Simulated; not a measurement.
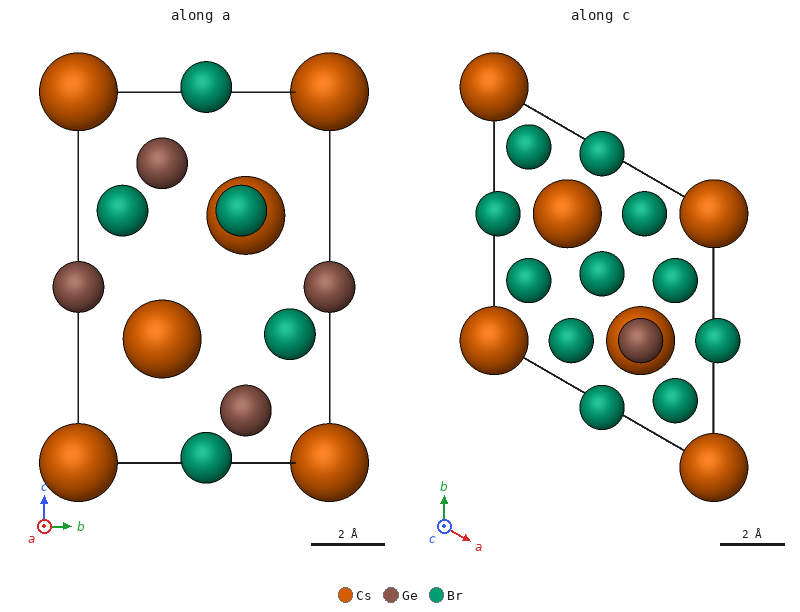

The image is a spheres-only drawing of a crystal, viewed along the a axis and along the c axis. Atoms at the boundary of the conventional unit cell (the box) are drawn once for each face, edge or corner they touch.

CsGeBr$_{3}$, space group R3m (No. 160), a = 7.96 Å, b = 7.96 Å, c = 10.18 Å, α = 90.00°, β = 90.00°, γ = 120.00°.

Method used: DFT, PBE, plane waves, PAW. It ran with a cutoff energy of 420 eV, k-points about 0.28 Å⁻¹ apart, Fermi-Dirac smearing of 0.02 eV, no spin polarisation.

> Is it conducting or gapped at this level?

A semiconductor at this level, with a gap of 1.37 eV, direct.

> Under what pressure is the structure?

The computed pressure is 0.8 GPa (compressed: it would expand).

Provenance: a structure listed in the Materials Project. Earlier steps of the study, as a rule a relaxation of our own, may have changed the cell and positions, so they can lie some per cent off the listed ones. The program was used for an electronic-structure calculation on it.

The PBE single point behind this (5 atoms in its input) needed 4 s on 4 threads of AMD EPYC 7R43 (Zen 3), with a peak memory of 0.5 GiB. Command: `dft run input.yaml --threads 4 --pin off --max-ram 4608MiB --backend cpu --events-out ev --progress --plain --runs-dir out`. The host was shared with other jobs. The program was a development build.
